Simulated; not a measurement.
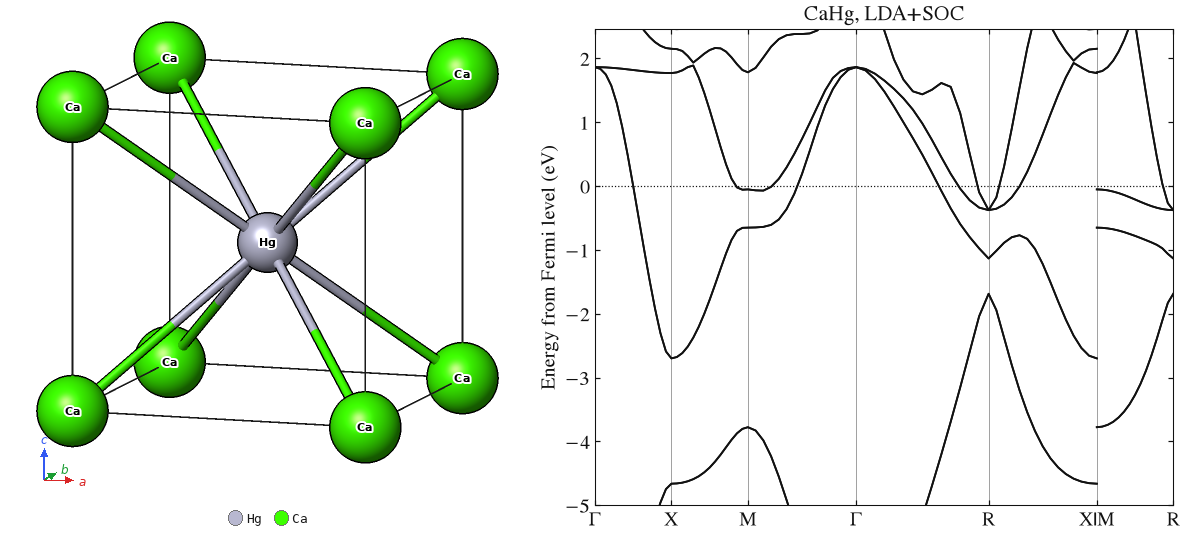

Band structure, beside the structure. Energies are counted from the Fermi level.

The material is CsCl-type CaHg, space group Pm-3m (No. 221), 2 atoms in the cell; cubic a = 3.755 Å.

Computed with an electronic-structure code: LDA, built-in PAW, spin-orbit coupling, no magnetisation, 5×5×5 k mesh, 420 eV cutoff, Fermi-Dirac smearing of 0.05 eV.

Does this material conduct, going by its bands?

A metal: 6 spinor bands cross the Fermi level along this path (the two partners of a degenerate pair count as two).

The PAW data sets were made with another functional. The k mesh is thin for a metal, so its Fermi level is uncertain by some hundredths of an eV. The cell is at −4 GPa in this functional. The cell comes from a database of computed structures, and whether it is the stable form of this composition wasn't checked.

Timing: the LDA band structure with spin-orbit coupling behind this (2 atoms in its input) took 13 s (wall time) on 2 threads of Intel Xeon at 2.7 GHz, with a peak memory of 0.47 GiB. The host was shared, so the time is rough. The program was a development build.
